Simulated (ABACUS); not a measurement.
**Energy of ZnCdSe$_{2}$ along an even scaling of the cell**

System: ZnCdSe$_{2}$ (P-4m2, 4 atoms in the cell).
Method: Kohn-Sham DFT of a periodic cell, PBEsol, PseudoDojo NC SR 0.4.1 PBEsol standard, no spin polarisation (ABACUS 3.10.1).

The 7 runs differ only in the geometry, by an even scaling of the cell at fixed fractional positions. The structure derives from a Materials Project entry.

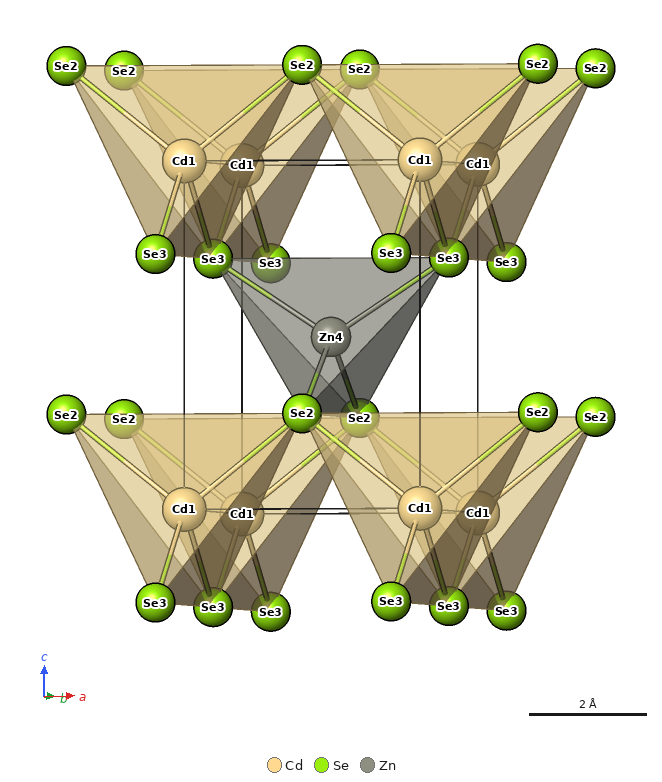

Figure 1. The structure of run 4 (polyhedral view of the cell of the calculation, seen at an oblique angle; polyhedra are completed across the faces of the cell; atoms are numbered from 1 in the order of the input). An atom can appear more than once, as a periodic image.

## Input of run 4
```
INPUT_PARAMETERS
suffix              ZnCdSe2
calculation         scf
basis_type          pw
pseudo_dir          ./
symmetry            1
dft_functional      pbesol
ecutwfc             103
pseudo_rcut         7
nspin               1
nbands              44
ks_solver           dav
smearing_method     fd
smearing_sigma      0.00367493
scf_thr             1e-08
scf_nmax            100
mixing_type         broyden
mixing_beta         0.7
cal_force           1
cal_stress          1
kpar                4
```

## File STRU of run 4
```
ATOMIC_SPECIES
Cd 112.4140 Cd.upf
Se 78.9710 Se.upf
Zn 65.3800 Zn.upf

LATTICE_CONSTANT
1.8897261246

LATTICE_VECTORS
4.1504522600 0.0000000000 0.0000000000
0.0000000000 4.1504522600 0.0000000000
0.0000000000 0.0000000000 5.9619723100

ATOMIC_POSITIONS
Direct

Cd
0.0
1
0.0000000000 0.0000000000 0.0000000000 1 1 1

Se
0.0
2
0.5000000000 0.0000000000 0.2739225900 1 1 1
0.0000000000 0.5000000000 0.7260774100 1 1 1

Zn
0.0
1
0.5000000000 0.5000000000 0.5000000000 1 1 1
```

## File KPT of run 4
```
K_POINTS
0
Gamma
7 7 5 0 0 0
```

Command:
```bash
OMP_NUM_THREADS=1 mpirun -np 4 abacus > log
```

Lattice vectors (Å) and fractional positions of run 4:
```
   4.150452    0.000000    0.000000
   0.000000    4.150452    0.000000
   0.000000    0.000000    5.961972
Cd  0.000000  0.000000  0.000000
Se  0.500000  0.000000  0.273923
Se  0.000000  0.500000  0.726077
Zn  0.500000  0.500000  0.500000
```

Run 6 differs from it as follows:
```diff
-4.1504522600 0.0000000000 0.0000000000
-0.0000000000 4.1504522600 0.0000000000
-0.0000000000 0.0000000000 5.9619723100
+4.2050697373 0.0000000000 0.0000000000
+0.0000000000 4.2050697373 0.0000000000
+0.0000000000 0.0000000000 6.0404283112
```

## Results, with one run withheld

| run | volume per atom (Å³) | free energy per atom, from the lowest run given (meV) | pressure (GPa) | gap on the mesh (eV) |
| --- | --- | --- | --- | --- |
| 1 | 24.135 | 7.20 | 2.47 | 0.83 |
| 2 | 24.649 | 1.48 | 1.08 | 0.78 |
| 3 | 25.162 | 0.00 | −0.17 | 0.72 |
| 4 | 25.676 | 2.28 | −1.28 | 0.66 |
| 5 | 26.189 | 7.91 | −2.26 | 0.61 |
| 6 | 26.703 | ? | ? | ? |
| 7 | 27.216 | 27.83 | −3.93 | 0.51 |

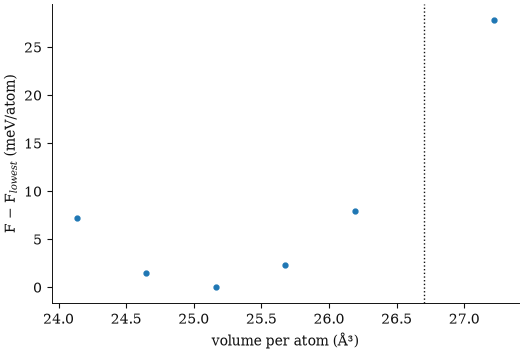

Figure 2. Free energy per atom of the runs given; the dotted line marks run 6.

Estimate the energy of run 6 from the others.

A cubic polynomial in V^(−2/3) (the Birch–Murnaghan form), fitted to the 6 runs given, misses them by under 0.01 meV per atom. With x = V^(−2/3) − 0.11551 Å⁻², it reads F = 0.95237 − 1716.3 x + 7.4654e+05 x² + 2.0424e+06 x³ (meV per atom). At run 6 it gives 16.55 meV per atom, and the run itself gives 16.54. The slope of the fit gives a pressure −dF/dV of −3.12 GPa there, and the run prints −3.14 GPa. The fit has its minimum at 25.099 Å³ per atom, where V d²F/dV² gives 58.2 GPa. Cell shape and fractional positions are held, so this is the stiffness under even scaling; the relaxed bulk modulus wasn't computed. The gap on the mesh goes, without turning, from 0.83 eV in run 1 to 0.51 eV in run 7; run 6 has 0.56 eV. These are gaps of this functional on this mesh, which can miss the band edges; they aren't the measured gap.

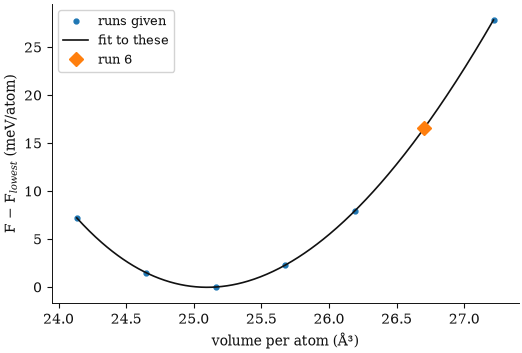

Figure 3. The fit and the withheld run.

## Some lines of the output (run 6)
```
[...]
                             Volume (A^3) = 106.81
 E_Fermi        0.5401985863         7.3497788249
 E_Fermi        0.5577924211         7.5891552288
 E_Fermi        0.5551780778         7.5535852634
 E_Fermi        0.5548302412         7.5488527027
 E_Fermi        0.5555148445         7.5581672086
 E_Fermi        0.5556445382         7.5599317819
 E_Fermi        0.5556723415         7.5603100655
 E_KS(sigma->0) -1252.8601159435     -17046.0363737727
 E_Fermi        0.5556817442         7.5604379960
 final etot is -17046.036395 eV
 EFERMI = 7.560437996 eV
 TOTAL-PRESSURE: -31.430455 KBAR
 !FINAL_ETOT_IS -17046.0363948142403387 eV
```

Run times: 7 timed runs behind this (PBEsol equation of state; inputs of 4 atoms) took 58 to 76 s of wall time each (median 65 s), on 4 MPI ranks of Intel Xeon 6975P-C (Granite Rapids). The hosts were shared with other jobs, which can slow a run.
